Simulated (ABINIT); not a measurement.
# TiAl$_{3}$: geometry relaxation (part 3 of 3)

The same run, continued: TiAl$_{3}$ (4 atoms in the cell); Kohn-Sham DFT of a periodic cell, r2SCAN, JTH PAW PBE v2.0, no spin polarisation (ABINIT 10.8.3); cutoff 489.81 eV, 5×4×4 k-mesh, fermi-dirac of 0.05 eV. The structure derives from a Materials Project entry.

Geometry of the input (Å; fractional positions):
```
2.8397  0.0000  0.0000
0.0000  4.6813  0.0000
0.0000  0.0000  4.9007
Ti 0.0000  0.5000  0.1659
Al 0.0000  0.0000  0.8359
Al 0.5000  0.0000  0.3309
Al 0.5000  0.5000  0.6673
```

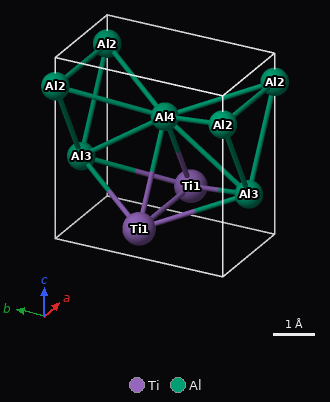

Fig. 1: The geometry at step 3 of the log (ball-and-stick view of the cell of the calculation, seen at an oblique angle; atoms are numbered from 1 in the order of the input).

## Log, continued
```
---SELF-CONSISTENT-FIELD CONVERGENCE--------------------------------------------

--- !BeginCycle
iteration_state: {dtset: 1, itime: 5, icycle: 1, }
solver: {iscf: 17, nstep: 100, nline: 4, wfoptalg: 10, }
tolerances: {tolvrs: 1.00E-07, }
...

     iter   Etot(hartree)      deltaE(h)  residm     nres2
 ETOT  1  -56.494830500405    -5.649E+01 4.760E-04 1.504E-01
 ETOT  2  -56.495346048737    -5.155E-04 5.827E-05 3.970E-01
 ETOT  3  -56.494294726736     1.051E-03 3.137E-04 4.479E-03
 ETOT  4  -56.494348995312    -5.427E-05 7.312E-05 5.162E-04
 ETOT  5  -56.494348372765     6.225E-07 1.494E-05 6.420E-05
 ETOT  6  -56.494348345804     2.696E-08 7.281E-06 7.155E-07
 ETOT  7  -56.494348355872    -1.007E-08 2.458E-06 3.818E-07
 ETOT  8  -56.494348355014     8.584E-10 6.129E-06 4.816E-09

 At SCF step    8       nres2   =  4.82E-09 < tolvrs=  1.00E-07 =>converged.

Result for kinetic energy density :

--------------------------------------------------------------------------------
 Total kinetic energy density [Ha/Bohr^3]
)     Maximum=    1.2013E+00  at reduced coord.    0.0000    0.5000    0.1667
)     Minimum=    5.6461E-03  at reduced coord.    0.5000    0.2593    0.9667
   Integrated=    1.0325E+01
--------------------------------------------------------------------------------

 Cartesian components of stress tensor (hartree/bohr^3)
  sigma(1 1)=  3.53969738E-06  sigma(3 2)=  0.00000000E+00
  sigma(2 2)=  5.02472809E-06  sigma(3 1)=  0.00000000E+00
  sigma(3 3)=  1.13557279E-06  sigma(2 1)=  0.00000000E+00

--- !ResultsGS
iteration_state: {dtset: 1, itime: 5, icycle: 1, }
comment   : Summary of ground state results
lattice_vectors:
- [  5.1945654,   0.0000000,   0.0000000, ]
- [  0.0000000,   8.8791707,   0.0000000, ]
- [  0.0000000,   0.0000000,   9.3851341, ]
lattice_lengths: [   5.19457,    8.87917,    9.38513, ]
lattice_angles: [ 90.000,  90.000,  90.000, ] # degrees, (23, 13, 12)
lattice_volume:   4.3287460E+02
convergence: {deltae:  8.584E-10, res2:  4.816E-09, residm:  6.129E-06, diffor: null, }
etotal    :  -5.64943484E+01
entropy   :   0.00000000E+00
fermie    :   3.21816574E-01
cartesian_stress_tensor: # hartree/bohr^3
- [  3.53969738E-06,   0.00000000E+00,   0.00000000E+00, ]
- [  0.00000000E+00,   5.02472809E-06,   0.00000000E+00, ]
- [  0.00000000E+00,   0.00000000E+00,   1.13557279E-06, ]
pressure_GPa:  -9.5128E-02
xred      :
- [  0.0000E+00,   5.0000E-01,   1.5996E-01, Ti]
- [  0.0000E+00,   0.0000E+00,   8.4281E-01, Al]
- [  5.0000E-01,   0.0000E+00,   3.3644E-01, Al]
- [  5.0000E-01,   5.0000E-01,   6.6080E-01, Al]
cartesian_forces: # hartree/bohr
- [ -0.00000000E+00,  -0.00000000E+00,  -3.62009722E-04, ]
- [ -0.00000000E+00,  -0.00000000E+00,  -8.64665498E-04, ]
- [ -0.00000000E+00,  -0.00000000E+00,   8.12585603E-04, ]
- [ -0.00000000E+00,  -0.00000000E+00,   4.14089616E-04, ]
force_length_stats: {min:   3.62009722E-04, max:   8.64665498E-04, mean:   6.13337610E-04, }
...

 Integrated electronic density in atomic spheres:
 ------------------------------------------------
 Atom  Sphere_radius  Integrated_density
    1        2.30803         10.18279637
    2        1.90363          0.74154220
    3        1.90363          0.75048368
    4        1.90363          0.74746799

---OUTPUT-----------------------------------------------------------------------

 Cartesian coordinates (xcart) [bohr]
  0.00000000000000E+00  4.43958537446454E+00  1.50123771411900E+00
  0.00000000000000E+00  0.00000000000000E+00  7.90986351496696E+00
  2.59728269283397E+00  0.00000000000000E+00  3.15750463997427E+00
  2.59728269283397E+00  4.43958537446454E+00  6.20165294381292E+00
 Reduced coordinates (xred)
  0.00000000000000E+00  5.00000000000000E-01  1.59959111748694E-01
  0.00000000000000E+00  0.00000000000000E+00  8.42807724591459E-01
  5.00000000000000E-01  0.00000000000000E+00  3.36436816636375E-01
  5.00000000000000E-01  5.00000000000000E-01  6.60795347023472E-01
 Cartesian forces (fcart) [Ha/bohr]; max,rms= 8.64665E-04 3.77543E-04 (free atoms)
 -0.00000000000000E+00 -0.00000000000000E+00 -3.62009721582199E-04
 -0.00000000000000E+00 -0.00000000000000E+00 -8.64665497990548E-04
 -0.00000000000000E+00 -0.00000000000000E+00  8.12585603451442E-04
 -0.00000000000000E+00 -0.00000000000000E+00  4.14089616121305E-04
 Gradient of E wrt nuclear positions in reduced coordinates (gred)
  0.00000000000000E+00  0.00000000000000E+00  3.39750978219190E-03
  0.00000000000000E+00  0.00000000000000E+00  8.11500164942305E-03
 -0.00000000000000E+00 -0.00000000000000E+00 -7.62622485531157E-03
 -0.00000000000000E+00 -0.00000000000000E+00 -3.88628657630338E-03
 Scale of Primitive Cell (acell) [bohr]
  5.19456538566794E+00  8.87917074892908E+00  9.38513409900363E+00
 Real space primitive translations (rprimd) [bohr]
  5.19456538566794E+00  0.00000000000000E+00  0.00000000000000E+00
  0.00000000000000E+00  8.87917074892908E+00  0.00000000000000E+00
  0.00000000000000E+00  0.00000000000000E+00  9.38513409900363E+00
 Unitary Cell Volume (ucvol) [Bohr^3]=  4.32874604053755E+02
 Angles (23,13,12)= [degrees]
  9.00000000000000E+01  9.00000000000000E+01  9.00000000000000E+01
 Lengths [Bohr]
  5.19456538566794E+00  8.87917074892908E+00  9.38513409900363E+00
 Stress tensor in cartesian coordinates (strten) [Ha/bohr^3]
  3.53969737973718E-06  0.00000000000000E+00  0.00000000000000E+00
  0.00000000000000E+00  5.02472808762747E-06  0.00000000000000E+00
  0.00000000000000E+00  0.00000000000000E+00  1.13557278779851E-06
 Total energy (etotal) [Ha]= -5.64943483550138E+01

 Difference of energy with previous step (new-old):
           Absolute (Ha)=-1.39784E-05
           Relative     =-2.47430E-07

--- Iteration: ( 6/60) Internal Cycle: (1/1)
--------------------------------------------------------------------------------

---SELF-CONSISTENT-FIELD CONVERGENCE--------------------------------------------

--- !BeginCycle
iteration_state: {dtset: 1, itime: 6, icycle: 1, }
solver: {iscf: 17, nstep: 100, nline: 4, wfoptalg: 10, }
tolerances: {tolvrs: 1.00E-07, }
...

     iter   Etot(hartree)      deltaE(h)  residm     nres2
 ETOT  1  -56.494402187040    -5.649E+01 1.345E+00 1.839E-02
 ETOT  2  -56.494471862533    -6.968E-05 1.463E-03 4.326E-02
 ETOT  3  -56.494347464009     1.244E-04 3.713E-04 2.511E-04
 ETOT  4  -56.494354456654    -6.993E-06 3.483E-05 1.373E-05
 ETOT  5  -56.494354499295    -4.264E-08 8.486E-06 7.838E-06
 ETOT  6  -56.494354488409     1.089E-08 1.323E-05 3.105E-07
 ETOT  7  -56.494354489146    -7.368E-10 1.208E-05 5.167E-08

 At SCF step    7       nres2   =  5.17E-08 < tolvrs=  1.00E-07 =>converged.

Result for kinetic energy density :

--------------------------------------------------------------------------------
 Total kinetic energy density [Ha/Bohr^3]
)     Maximum=    1.2006E+00  at reduced coord.    0.0000    0.5000    0.1667
)     Minimum=    5.6518E-03  at reduced coord.    0.5000    0.2593    0.9667
   Integrated=    1.0326E+01
--------------------------------------------------------------------------------

 Cartesian components of stress tensor (hartree/bohr^3)
  sigma(1 1)=  1.60448032E-06  sigma(3 2)=  0.00000000E+00
  sigma(2 2)= -8.64188023E-07  sigma(3 1)=  0.00000000E+00
  sigma(3 3)=  1.15343588E-06  sigma(2 1)=  0.00000000E+00

--- !ResultsGS
iteration_state: {dtset: 1, itime: 6, icycle: 1, }
comment   : Summary of ground state results
lattice_vectors:
- [  5.1942777,   0.0000000,   0.0000000, ]
- [  0.0000000,   8.8728363,   0.0000000, ]
- [  0.0000000,   0.0000000,   9.3856795, ]
lattice_lengths: [   5.19428,    8.87284,    9.38568, ]
lattice_angles: [ 90.000,  90.000,  90.000, ] # degrees, (23, 13, 12)
lattice_volume:   4.3256697E+02
convergence: {deltae: -7.368E-10, res2:  5.167E-08, residm:  1.208E-05, diffor: null, }
etotal    :  -5.64943545E+01
entropy   :   0.00000000E+00
fermie    :   3.21962009E-01
cartesian_stress_tensor: # hartree/bohr^3
- [  1.60448032E-06,   0.00000000E+00,   0.00000000E+00, ]
- [  0.00000000E+00,  -8.64188023E-07,   0.00000000E+00, ]
- [  0.00000000E+00,   0.00000000E+00,   1.15343588E-06, ]
pressure_GPa:  -1.8572E-02
xred      :
- [  0.0000E+00,   5.0000E-01,   1.5971E-01, Ti]
- [  0.0000E+00,   0.0000E+00,   8.4201E-01, Al]
- [  5.0000E-01,   0.0000E+00,   3.3709E-01, Al]
- [  5.0000E-01,   5.0000E-01,   6.6119E-01, Al]
cartesian_forces: # hartree/bohr
- [ -0.00000000E+00,  -0.00000000E+00,   1.19372537E-04, ]
- [ -0.00000000E+00,  -0.00000000E+00,  -1.05153401E-04, ]
- [ -0.00000000E+00,  -0.00000000E+00,  -1.88892852E-05, ]
- [ -0.00000000E+00,  -0.00000000E+00,   4.67015005E-06, ]
force_length_stats: {min:   4.67015005E-06, max:   1.19372537E-04, mean:   6.20213433E-05, }
...

 Integrated electronic density in atomic spheres:
 ------------------------------------------------
 Atom  Sphere_radius  Integrated_density
    1        2.30803         10.18325236
    2        1.90363          0.74218723
    3        1.90363          0.75264854
    4        1.90363          0.74830573

---OUTPUT-----------------------------------------------------------------------

 Cartesian coordinates (xcart) [bohr]
  0.00000000000000E+00  4.43641813543356E+00  1.49894793874030E+00
  0.00000000000000E+00  0.00000000000000E+00  7.90282255330683E+00
  2.59713884216515E+00  0.00000000000000E+00  3.16381910787461E+00
  2.59713884216515E+00  4.43641813543356E+00  6.20575996087707E+00
 Reduced coordinates (xred)
  0.00000000000000E+00  5.00000000000000E-01  1.59705852198998E-01
  0.00000000000000E+00  0.00000000000000E+00  8.42008570166891E-01
  5.00000000000000E-01  0.00000000000000E+00  3.37090044135369E-01
  5.00000000000000E-01  5.00000000000000E-01  6.61194533498741E-01
 Cartesian forces (fcart) [Ha/bohr]; max,rms= 1.19373E-04 4.62652E-05 (free atoms)
 -0.00000000000000E+00 -0.00000000000000E+00  1.19372536569934E-04
 -0.00000000000000E+00 -0.00000000000000E+00 -1.05153401368259E-04
 -0.00000000000000E+00 -0.00000000000000E+00 -1.88892852489557E-05
 -0.00000000000000E+00 -0.00000000000000E+00  4.67015004728042E-06
 Gradient of E wrt nuclear positions in reduced coordinates (gred)
 -0.00000000000000E+00 -0.00000000000000E+00 -1.12039236615292E-03
  0.00000000000000E+00  0.00000000000000E+00  9.86936120763346E-04
  0.00000000000000E+00  0.00000000000000E+00  1.77288776825283E-04
 -0.00000000000000E+00 -0.00000000000000E+00 -4.38325314357067E-05
 Scale of Primitive Cell (acell) [bohr]
  5.19427768433030E+00  8.87283627086713E+00  9.38567947323915E+00
 Real space primitive translations (rprimd) [bohr]
  5.19427768433030E+00  0.00000000000000E+00  0.00000000000000E+00
  0.00000000000000E+00  8.87283627086713E+00  0.00000000000000E+00
  0.00000000000000E+00  0.00000000000000E+00  9.38567947323915E+00
 Unitary Cell Volume (ucvol) [Bohr^3]=  4.32566965036106E+02
 Angles (23,13,12)= [degrees]
  9.00000000000000E+01  9.00000000000000E+01  9.00000000000000E+01
 Lengths [Bohr]
  5.19427768433030E+00  8.87283627086713E+00  9.38567947323915E+00
 Stress tensor in cartesian coordinates (strten) [Ha/bohr^3]
  1.60448031594380E-06  0.00000000000000E+00  0.00000000000000E+00
  0.00000000000000E+00 -8.64188023263568E-07  0.00000000000000E+00
  0.00000000000000E+00  0.00000000000000E+00  1.15343588317596E-06
 Total energy (etotal) [Ha]= -5.64943544891457E+01

 Difference of energy with previous step (new-old):
           Absolute (Ha)=-6.13413E-06
           Relative     =-1.08580E-07

 At Broyd/MD step   6, gradients are converged :
  max grad (force/stress) = 1.6045E-04 < tolmxf= 5.0000E-04 ha/bohr (free atoms)

================================================================================

 ----iterations are completed or convergence reached----

 Mean square residual over all n,k,spin=   34.070E-09; max=  12.079E-06
 reduced coordinates (array xred) for    4 atoms
       0.000000000000      0.500000000000      0.159705852199
       0.000000000000      0.000000000000      0.842008570167
       0.500000000000      0.000000000000      0.337090044135
       0.500000000000      0.500000000000      0.661194533499
 rms dE/dt=  1.1222E-03; max dE/dt=  2.7792E-03; dE/dt below (all hartree)
    1       0.000000000000      0.000000000000      0.000671863607
    2       0.000000000000      0.000000000000      0.002779192093
    3       0.000000000000      0.000000000000      0.001969544749
    4       0.000000000000      0.000000000000      0.001748423441

 cartesian coordinates (angstrom) at end:
    1      0.00000000000000     2.34765137371555     0.79320908897327
    2      0.00000000000000     0.00000000000000     4.18199359418312
    3      1.37434668789243     0.00000000000000     1.67422097017089
    4      1.37434668789243     2.34765137371555     3.28394674540257

 cartesian forces (hartree/bohr) at end:
    1     -0.00000000000000    -0.00000000000000     0.00011937253657
    2     -0.00000000000000    -0.00000000000000    -0.00010515340137
    3     -0.00000000000000    -0.00000000000000    -0.00001888928525
    4     -0.00000000000000    -0.00000000000000     0.00000467015005
 frms,max,avg= 4.6265228E-05 1.1937254E-04   0.000E+00  0.000E+00 -1.910E-04 h/b

 cartesian forces (eV/Angstrom) at end:
    1     -0.00000000000000    -0.00000000000000     0.00613838263448
    2     -0.00000000000000    -0.00000000000000    -0.00540720530419
    3     -0.00000000000000    -0.00000000000000    -0.00097132610131
    4     -0.00000000000000    -0.00000000000000     0.00024014877102
 frms,max,avg= 2.3790537E-03 6.1383826E-03   0.000E+00  0.000E+00 -9.819E-03 e/A
 length scales=  5.194277684330  8.872836270867  9.385679473239 bohr
              =  2.748693375785  4.695302747431  4.966687682709 angstroms
 Fermi (or HOMO) energy (eV) =   8.76103   Average Vxc (eV)= -10.92792
 Eigenvalues (   eV  ) for nkpt=  27  k points:
 kpt#   1, nband= 15, wtk=  0.01250, kpt=  0.0000  0.0000  0.0000 (reduced coord)
 -50.16335  -25.44199  -25.40419  -24.99479   -2.19536    3.12291    4.32186    4.71562
   5.75897    7.71323    8.11888   11.33069   11.40565   11.52711   11.62355
 prteigrs : prtvol=0 or 1, do not print more k-points.

--- !EnergyTerms
iteration_state     : {dtset: 1, itime: 6, icycle: 1, }
comment             : Components of total free energy in Hartree
kinetic             :  1.03261154275597E+01
hartree             :  2.03233618586130E+01
xc                  : -6.12600648244105E+00
Ewald energy        : -4.06851030789829E+01
psp_core            :  7.05838391739298E-01
local_psp           : -5.08469247281634E+01
PAW spherical_terms :  9.80880110612381E+00
internal            : -5.64939175055515E+01
'-kT*entropy'       : -4.78003532890315E-04
total_energy        : -5.64943955090844E+01
total_energy_eV     : -1.53729081693091E+03
...

--- !EnergyTermsDC
iteration_state     : {dtset: 1, itime: 6, icycle: 1, }
comment             : '"Double-counting" decomposition of free energy'
band_energy         : -6.87769535927297E+00
Ewald energy        : -4.06851030789829E+01
psp_core            :  7.05838391739298E-01
xc_dc               : -1.94464427878112E+01
PAW spherical_terms :  9.80952634871495E+00
internal            : -5.64938764856128E+01
'-kT*entropy'       : -4.78003532890315E-04
total_energy_dc     : -5.64943544891457E+01
total_energy_dc_eV  : -1.53728970072151E+03
...

--- !EnergyTermsWithPAWCore
iteration_state     : {dtset: 1, itime: 6, icycle: 1, }
comment             : 'Components of total free energy, including PAW core contributions'
Total energy        : -1.58280651217459E+03
Total energy DC     : -1.58280647115465E+03
Total energy (eV)   : -4.30703593554367E+04
Total energy DC (eV): -4.30703582392273E+04
...

 rms coord change=  3.5470E-03   atom, delta coord (reduced):
     1        0.000000000000      0.000000000000     -0.006210147801
     2        0.000000000000      0.000000000000      0.006108570167
     3        0.000000000000      0.000000000000      0.006178044135
     4        0.000000000000      0.000000000000     -0.006076466501

 Cartesian components of stress tensor (hartree/bohr^3)
  sigma(1 1)=  1.60448032E-06  sigma(3 2)=  0.00000000E+00
  sigma(2 2)= -8.64188023E-07  sigma(3 1)=  0.00000000E+00
  sigma(3 3)=  1.15343588E-06  sigma(2 1)=  0.00000000E+00

-Cartesian components of stress tensor (GPa)         [Pressure= -1.8572E-02 GPa]
- sigma(1 1)=  4.72054407E-02  sigma(3 2)=  0.00000000E+00
- sigma(2 2)= -2.54252894E-02  sigma(3 1)=  0.00000000E+00
- sigma(3 3)=  3.39352553E-02  sigma(2 1)=  0.00000000E+00

== END DATASET(S) ==============================================================
================================================================================

 -outvars: echo values of variables after computation  --------
            acell      5.1942776843E+00  8.8728362709E+00  9.3856794732E+00 Bohr
           etotal     -5.6494354489E+01
            fcart     -0.0000000000E+00 -0.0000000000E+00  1.1937253657E-04
                      -0.0000000000E+00 -0.0000000000E+00 -1.0515340137E-04
                      -0.0000000000E+00 -0.0000000000E+00 -1.8889285249E-05
                      -0.0000000000E+00 -0.0000000000E+00  4.6701500473E-06
           strten      1.6044803159E-06 -8.6418802326E-07  1.1534358832E-06
                       0.0000000000E+00  0.0000000000E+00  0.0000000000E+00
           xangst      0.0000000000E+00  2.3476513737E+00  7.9320908897E-01
                       0.0000000000E+00  0.0000000000E+00  4.1819935942E+00
                       1.3743466879E+00  0.0000000000E+00  1.6742209702E+00
                       1.3743466879E+00  2.3476513737E+00  3.2839467454E+00
             xred      0.0000000000E+00  5.0000000000E-01  1.5970585220E-01
                       0.0000000000E+00  0.0000000000E+00  8.4200857017E-01
                       5.0000000000E-01  0.0000000000E+00  3.3709004414E-01
                       5.0000000000E-01  5.0000000000E-01  6.6119453350E-01
 Calculation completed.
```

## Trajectory as extended XYZ (Å, eV, eV/Å), 6 frames, from step=0 to step=5
```
4
Lattice="2.8397 0.0000 0.0000 0.0000 4.6813 0.0000 0.0000 0.0000 4.9007" Properties=species:S:1:pos:R:3:forces:R:3 step=0 energy=-1537.25032
Ti    0.0000    2.3406    0.8131    0.0000   0.0000  -0.0942
Al    0.0000    0.0000    4.0965    0.0000   0.0000   0.0070
Al    1.4198    0.0000    1.6217    0.0000   0.0000   0.0783
Al    1.4198    2.3406    3.2701    0.0000   0.0000   0.0089
4
Lattice="2.8262 0.0000 0.0000 0.0000 4.6731 0.0000 0.0000 0.0000 4.9065" Properties=species:S:1:pos:R:3:forces:R:3 step=1 energy=-1537.25997
Ti    0.0000    2.3366    0.8131    0.0000   0.0000  -0.0924
Al    0.0000    0.0000    4.1014    0.0000   0.0000   0.0247
Al    1.4131    0.0000    1.6244    0.0000   0.0000   0.0781
Al    1.4131    2.3366    3.2740    0.0000   0.0000  -0.0103
4
Lattice="2.7473 0.0000 0.0000 0.0000 4.6618 0.0000 0.0000 0.0000 4.9701" Properties=species:S:1:pos:R:3:forces:R:3 step=2 energy=-1537.28679
Ti    0.0000    2.3309    0.7974    0.0000   0.0000  -0.0098
Al    0.0000    0.0000    4.1795    0.0000   0.0000   0.0193
Al    1.3737    0.0000    1.6688    0.0000   0.0000   0.0308
Al    1.3737    2.3309    3.2944    0.0000   0.0000  -0.0403
4
Lattice="2.7488 0.0000 0.0000 0.0000 4.6837 0.0000 0.0000 0.0000 4.9690" Properties=species:S:1:pos:R:3:forces:R:3 step=3 energy=-1537.28915
Ti    0.0000    2.3418    0.7931    0.0000   0.0000   0.0142
Al    0.0000    0.0000    4.1805    0.0000   0.0000   0.0331
Al    1.3744    0.0000    1.6784    0.0000   0.0000  -0.0443
Al    1.3744    2.3418    3.2860    0.0000   0.0000  -0.0031
4
Lattice="2.7488 0.0000 0.0000 0.0000 4.6987 0.0000 0.0000 0.0000 4.9664" Properties=species:S:1:pos:R:3:forces:R:3 step=4 energy=-1537.28953
Ti    0.0000    2.3493    0.7944    0.0000   0.0000  -0.0186
Al    0.0000    0.0000    4.1857    0.0000   0.0000  -0.0445
Al    1.3744    0.0000    1.6709    0.0000   0.0000   0.0418
Al    1.3744    2.3493    3.2818    0.0000   0.0000   0.0213
4
Lattice="2.7487 0.0000 0.0000 0.0000 4.6953 0.0000 0.0000 0.0000 4.9667" Properties=species:S:1:pos:R:3:forces:R:3 step=5 energy=-1537.28970
Ti    0.0000    2.3477    0.7932    0.0000   0.0000   0.0061
Al    0.0000    0.0000    4.1820    0.0000   0.0000  -0.0054
Al    1.3743    0.0000    1.6742    0.0000   0.0000  -0.0010
Al    1.3743    2.3477    3.2839    0.0000   0.0000   0.0002
```

## Results in brief

```json
{"quantity": "outcome", "value": "converged"}
{"quantity": "space group (tolerance 0.01 Å)", "value": "Pmm2 (25)"}
{"quantity": "electrons treated", "value": "21"}
{"quantity": "free energy", "value": "−1537.2897 eV"}
{"quantity": "Fermi energy", "value": "8.761 eV"}
{"quantity": "gap on the k-point mesh", "value": "none (metallic)"}
{"quantity": "pressure", "value": "−0.02 GPa"}
{"quantity": "final volume", "value": "64.10 Å³"}
{"quantity": "largest force (length of the vector) at the end", "value": "0.006 eV/Å"}
{"quantity": "final cell", "value": "a = 2.749 Å, b = 4.695 Å, c = 4.967 Å, α = 90.00°, β = 90.00°, γ = 90.00°"}
{"quantity": "hardware", "value": "4 threads of Arm Neoverse N1, 24 GiB of memory available, shared host"}
{"quantity": "wall time", "value": "3.6 min (CPU time 14 min)"}
{"quantity": "peak memory", "value": "0.52 GiB"}
```
